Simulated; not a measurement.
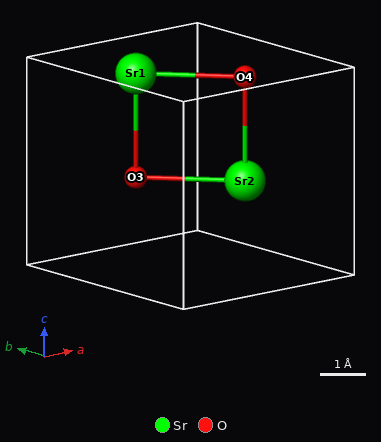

The input geometry (ball-and-stick view of the cell of the calculation, seen at an oblique angle; atoms are numbered from 1 in the order of the input).

**Run report: SrO, band-structure calculation**

- system: SrO (P6₃/mmc, 4 atoms in the cell)
- method: DFT, PBE, plane waves, PAW, no spin polarisation

The structure derives from a Materials Project entry. The geometry comes from this level: r2SCAN. Figures and captions count atoms from 1; the log counts them from 0 in places.

Input file:
```yaml
crystal:
  lattice:
    - [4.2700192634, 0.0, 0.0]
    - [-2.1350096317, 3.6979451568, 0.0]
    - [0.0, 0.0, 5.144471818]
  atoms:
    - { symbol: Sr, position: [0.3333333333, 0.6666666667, 0.9375] }
    - { symbol: Sr, position: [0.6666666667, 0.3333333333, 0.4375] }
    - { symbol: O, position: [0.3333333333, 0.6666666667, 0.4375] }
    - { symbol: O, position: [0.6666666667, 0.3333333333, 0.9375] }
kpoints:
  mp_grid: { grid: [12, 12, 6] }
  band_path:
    path:
      - [[0.0, 0.0, 0.0], [0.5, 8.976844846403e-18, -1.557679552252e-19], [0.3333333333333, 0.3333333333333, -3.115359104504e-19], [0.0, 0.0, 0.0], [-1.313806597638e-51, 2.064001411015e-35, 0.5], [0.5, 8.89647735222e-18, 0.5], [0.3333333333333, 0.3333333333333, 0.5], [-1.313806597638e-51, 2.064001411015e-35, 0.5]]
      - [[0.5, 8.89647735222e-18, 0.5], [0.5, 8.976844846403e-18, -1.557679552252e-19]]
      - [[0.3333333333333, 0.3333333333333, 0.5], [0.3333333333333, 0.3333333333333, -3.115359104504e-19]]
    npoints: 10
hamiltonian:
  xc: pbe
scf:
  occupations: { method: fermi_dirac, width: 0.02 }
  n_extra_bands: 5
output:
  forces: true
  stress: true
  eigenvalues: true
  write_density: true
  write_potential: true
  elf: true
  volumetric_format: npy
```

Command:
```bash
dft run input.yaml --threads 2 --pin off --max-ram 2211MiB --backend cpu --events-out ev --progress --plain --runs-dir out
```

What the program printed:
```
scf.n_extra_bands = 5 over 16 filled bands (N_el = 32.0): the run solves 21 bands
Engine: dft, aarch64-unknown-linux-gnu
Pseudopotentials: kind: paw
Pseudopotential: Sr, paw, valence charge 10, recommended cutoff 420 eV (normal), Sr.paw
Pseudopotential: O, paw, valence charge 6, recommended cutoff 420 eV (normal), O.paw
Functional definition: PBE
  parameter kappa = 0.804
  parameter beta = 0.06672455060314922
  exchange = pbe_x(kappa = kappa, mu = beta*pi^2/3)
  correlation = pbe_c(beta = beta)
Crystal: 4 atoms, lattice volume = 81.233 Å³
Basis set: ecut = 420 eV, 1583 PW (Γ), exchange–correlation on 60×60×72 points (8 copies of the dense FFT grid, shifted against one another)
Bands: 21, of which v1, the nominal top of the filled ones, is band 16 counted from 1 (15 counted from 0)
Symmetry: 24 space group operations
Space group: P63/mmc (ITA 194), of the structure as read, at distance tolerance 4.3e-5 Å
k-points: 76 of 864
Non-local potential: Sr, projectors of the file, l = 0: 3, l = 1: 2, l = 2: 2
Non-local potential: O, projectors of the file, l = 0: 2, l = 1: 2, l = 2: 1
PAW form: soft (Blöchl's): semilocal exchange-correlation on the pseudo side does not see the compensation charge
PAW one-centre angular grid: Sr, 110 points (default); XC on 64 Gauss nodes
PAW one-centre angular grid: O, 110 points (default); XC on 64 Gauss nodes
Initial density: superposition of atomic densities (neutral atoms: chi_scale 0, normalization atom), corrected by the library's trained network
Initial wavefunctions: pseudopotential atomic-orbital guess
Functional: x = pbe(κ = 0.804, μ = 0.2195149727645171), c = pbe(β = 0.06672455060314922)
SCF iter   1: F=—  HF=-8229.048332 eV  |F-HF|=—  |Δ(HF+E_count)|=         —  Δρ=1.10e-3  dr2=1.03e-3  ethr=1.77e-3  ⟨swp⟩=9.7  Hψ=10684  notcnv=0
preconditioner: auto → Resta (q_TF=auto, 2.336 Å⁻¹)  ε∞=3.2  [insulator: Δε(μ)=2.664 eV  Ē_g=14.868 eV  σ=0.020 eV  W_gap=1.00  n_scr=20 (ndim 8)  ℏωp=21.8 eV  f_vac=0.112  D(μ)=0.00/eV (n_scr^D=0)  ε∞_Penn≈3.2]
SCF iter   2: F=—  HF=-8229.049148 eV  |F-HF|=—  |Δ(HF+E_count)|=   8.17e-4  Δρ=9.30e-4  dr2=4.70e-4  ethr=3.23e-6  ⟨swp⟩=3.4  Hψ=4172  notcnv=0  defer=71
SCF iter   3: F=—  HF=-8229.049210 eV  |F-HF|=—  |Δ(HF+E_count)|=   6.12e-5  Δρ=3.30e-4  dr2=7.60e-5  ethr=1.47e-6  ⟨swp⟩=2.0  Hψ=1976  notcnv=0  defer=72
SCF iter   4: F=—  HF=-8229.049369 eV  |F-HF|=—  |Δ(HF+E_count)|=   1.60e-4  Δρ=1.41e-4  dr2=2.35e-5  ethr=2.37e-7  ⟨swp⟩=2.0  Hψ=2566  notcnv=0  defer=72
SCF iter   5: F=—  HF=-8229.049380 eV  |F-HF|=—  |Δ(HF+E_count)|=   1.04e-5  Δρ=2.68e-5  dr2=9.79e-7  ethr=7.33e-8  ⟨swp⟩=2.0  Hψ=1975  notcnv=0  defer=72
SCF iter   6: F=-8229.049381 eV  HF=-8229.049381 eV  |F-HF|=1.01e-7  |Δ(HF+E_count)|=   1.82e-6  Δρ=5.66e-6  dr2=3.49e-8  ethr=3.13e-10  ⟨swp⟩=12.7  Hψ=14317  notcnv=0
SCF 1 converged in 6 iterations: F = -8229.049381 eV  dr2 = 3.49e-8
  greatest PAW one-centre occupation: 0.987 electrons in one spin orbital (limit 2), on the Sr atom at site 1 (counted from 0), in its partial waves of l = 0
NSCF: frozen V_eff on 93 k-points
SCF converged after 6 iterations
Free energy (F): -8229.049381 eV
Harris-Foulkes:  -8229.049381 eV  (|F-HF|=1.01e-7)
Internal energy: -8229.049381 eV  (E = F + TS)
E sigma→0 (E₀):  -8229.049381 eV
Fermi energy:    7.374332 eV
--- Per-component energies (eV) ---
  E_band       = -177.399925
  E_kinetic    = 845.376712
  E_local      = -2095.236190  (includes V_loc(G=0)·N_el)
  E_nonlocal   = 500.181789
  E_hartree    = 620.820981
  E_xc         = -498.253376
  E_vxc        = -517.625214  (∫ρ·V_xc dr)
  E_paw        = -5704.679604  (= ΣΔE_a)
  E_vpaw       = -151.740632  (= ΣTr[D̂ρ^β])
  E_aug_tail   = 0.004817  (compensation charges beyond the density's cutoff)
  E_ewald      = -1897.264512
  E_smearing   = -0.000000  (= −TS)
  E_closure    = 0.000000  (closes the sum)
  Σ components = -8229.049381   (vs F -8229.049381, Δ=0.00e0)
--- Forces (eV/Å), atoms counted from 1 ---
  atom   1  Sr    -0.00000000     0.00000000    -0.00000000
  atom   2  Sr     0.00000000    -0.00000000     0.00000000
  atom   3  O     -0.00000000     0.00000000    -0.00000000
  atom   4  O      0.00000000    -0.00000000     0.00000000
  max |Σ_I F_I| component: 0.00e0 eV/Å
--- Stress (GPa, compression-positive) ---
        1.104678      -0.000000      -0.000000
        0.000000       1.104678       0.000000
       -0.000000       0.000000       1.530641
  P = ⅓ Tr σ = 1.2467 GPa (12.467 kbar)
--- Band table (eV; the first three rows and the last of 76) ---
  k-point 0: bands = ["-26.2933", "-26.1243", "-8.9837", "-8.9808", "-8.8376", "-8.4366", "-8.4366", "-8.1375", "-8.1375", "-7.9454", "4.9934", "4.9934", "5.1621", "5.1621", "5.7275", "6.0315", "8.6892", "12.1884", "12.1884", "13.1900", "14.1445"]
  k-point 1: bands = ["-26.2819", "-26.1354", "-9.3922", "-9.2059", "-8.4165", "-8.4165", "-8.3171", "-8.1574", "-8.1574", "-7.7191", "4.9728", "4.9728", "5.1227", "5.1227", "5.4966", "5.6484", "8.9747", "12.4669", "12.4669", "12.4796", "14.6642"]
  k-point 2: bands = ["-26.2506", "-26.1661", "-9.6687", "-9.5351", "-8.3616", "-8.3616", "-8.2120", "-8.2120", "-7.7641", "-7.4333", "4.9437", "4.9437", "5.0343", "5.0343", "5.0389", "5.0403", "9.5849", "11.3741", "13.1730", "13.1730", "14.4251"]
  k-point 75: bands = ["-26.1868", "-26.1868", "-10.4459", "-10.4459", "-8.4570", "-8.4570", "-7.9959", "-7.9959", "-6.7773", "-6.7773", "4.4466", "4.4466", "5.1969", "5.1969", "5.6496", "5.6496", "10.4227", "10.4227", "13.6396", "13.6396", "13.9532"]
```

File rho_z.tsv:
```
# z_ang	rho[e/angstrom^3]
# format = dft-planar-average/11
# lattice	4.270019263	0.000000000	0.000000000
# lattice	-2.135009632	3.697945157	0.000000000
# lattice	0.000000000	0.000000000	5.144471818
# sites	4
# site	38	0.000000000	2.465296771	4.822942329
# site	38	2.135009632	1.232648386	2.250706420
# site	8	0.000000000	2.465296771	2.250706420
# site	8	2.135009632	1.232648386	4.822942329
0.000000	6.735951e-1
0.142902	5.159599e-1
0.285804	3.603118e-1
0.428706	2.354493e-1
0.571608	1.491347e-1
0.714510	9.801875e-2
0.857412	7.355663e-2
1.000314	6.900397e-2
1.143216	8.299526e-2
1.286118	1.196649e-1
1.429020	1.874992e-1
1.571922	2.931852e-1
1.714824	4.354996e-1
1.857726	5.972056e-1
2.000628	7.395953e-1
2.143530	8.258135e-1
2.286432	8.431810e-1
2.429334	7.910674e-1
2.572236	6.735951e-1
2.715138	5.159599e-1
2.858040	3.603118e-1
3.000942	2.354493e-1
3.143844	1.491347e-1
3.286746	9.801875e-2
3.429648	7.355663e-2
3.572550	6.900397e-2
3.715452	8.299526e-2
3.858354	1.196649e-1
4.001256	1.874992e-1
4.144158	2.931852e-1
4.287060	4.354996e-1
4.429962	5.972056e-1
4.572864	7.395953e-1
4.715766	8.258135e-1
4.858668	8.431810e-1
5.001570	7.910674e-1
```

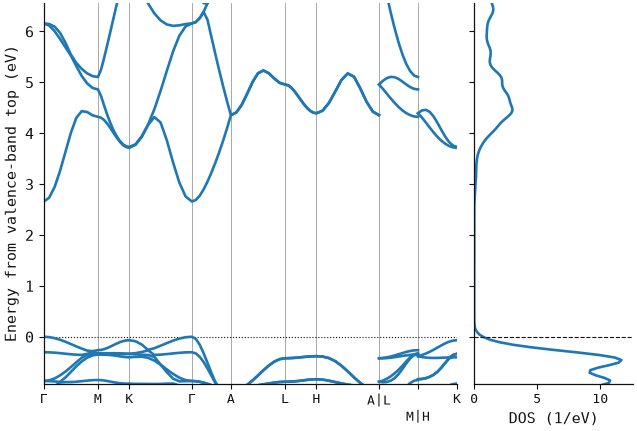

Band structure along Γ–M–K–Γ–A–L–H–A|L–M|H–K and density of states (the curve is built from the levels of the k mesh with Gaussians 0.3 eV wide, which also blur the band edges), with energies from the valence-band top. There is a gap of 2.66 eV on this path, direct, at Γ.

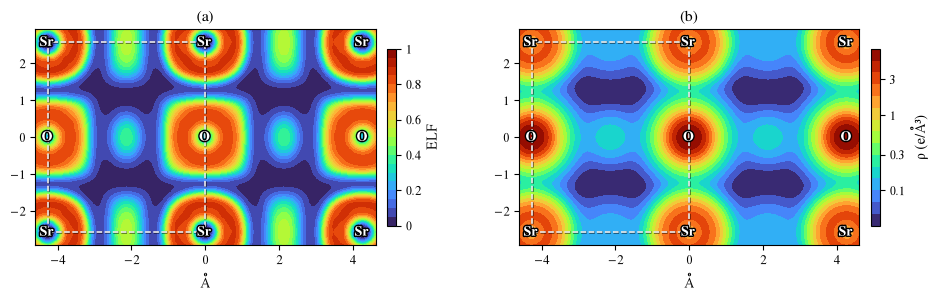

(a) ELF; (b) valence pseudo-density on the (100) plane of the conventional cell. The section cuts through Sr and O sites. Sr–O (2.57 Å): the density is about 0.24 e/Å³ at the midpoint; the ELF peaks at about 0.80 in the valence shell of O, 0.7 Å from its nucleus, and drops to about 0.10 between the two atoms (a closed-shell, largely ionic contact). Away from the nuclei the density in this plane falls to 0.03 e/Å³ at its lowest. The strong features right at Sr lie inside the PAW spheres (semicore, d or f shells) and say nothing about bonding. The plotted fields are those of the smooth pseudo-waves, so they aren't physical inside the PAW spheres.

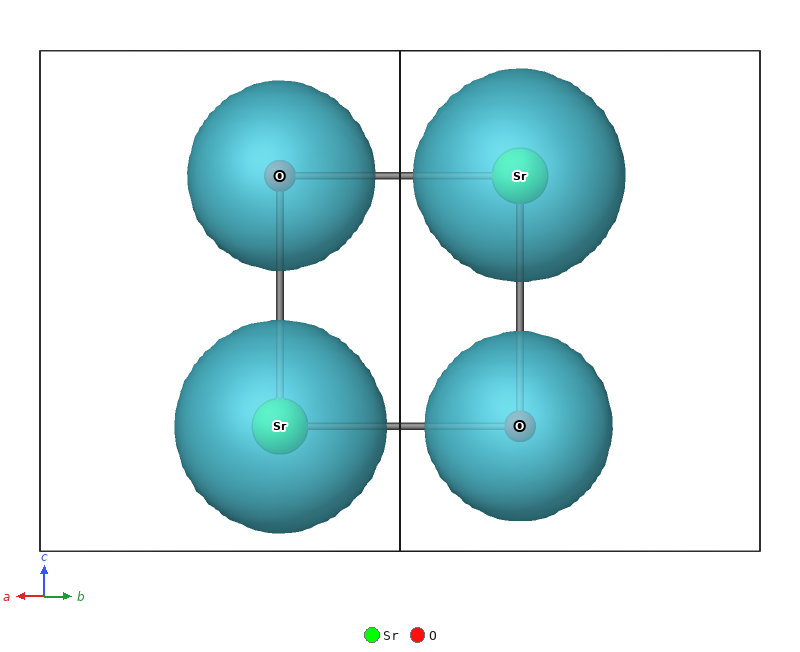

Isosurface of the valence electron density at 0.4 e/Å³ (cyan), seen along [110]. Sticks mark near contacts. The outline is the cell set on symmetry axes. At this value the density breaks into separate islands; it holds about 80 % of the electrons treated as valence (semicore included). It is pinched off along the Sr–O (2.47 Å) and Sr–O (2.57 Å) contacts. On the grid the lowest density along these lines, outside the cores, is 0.28 e/Å³ (Sr–O, 2.47 Å) and 0.23 e/Å³ (Sr–O, 2.57 Å).

Results in brief:

```json
{"quantity": "outcome", "value": "converged"}
{"quantity": "space group (tolerance 0.01 Å)", "value": "P6₃/mmc (194)"}
{"quantity": "electrons treated", "value": "32"}
{"quantity": "free energy", "value": "−8229.0494 eV"}
{"quantity": "Fermi energy", "value": "7.374 eV"}
{"quantity": "gap on the k-point mesh", "value": "2.66 eV"}
{"quantity": "pressure", "value": "1.25 GPa"}
{"quantity": "largest force (length of the vector)", "value": "under 0.001 eV/Å"}
{"quantity": "hardware", "value": "2 threads of Arm Neoverse V1, 24 GiB of memory available, shared host"}
{"quantity": "wall time", "value": "6.4 s (CPU time 13 s)"}
{"quantity": "peak memory", "value": "0.39 GiB"}
```
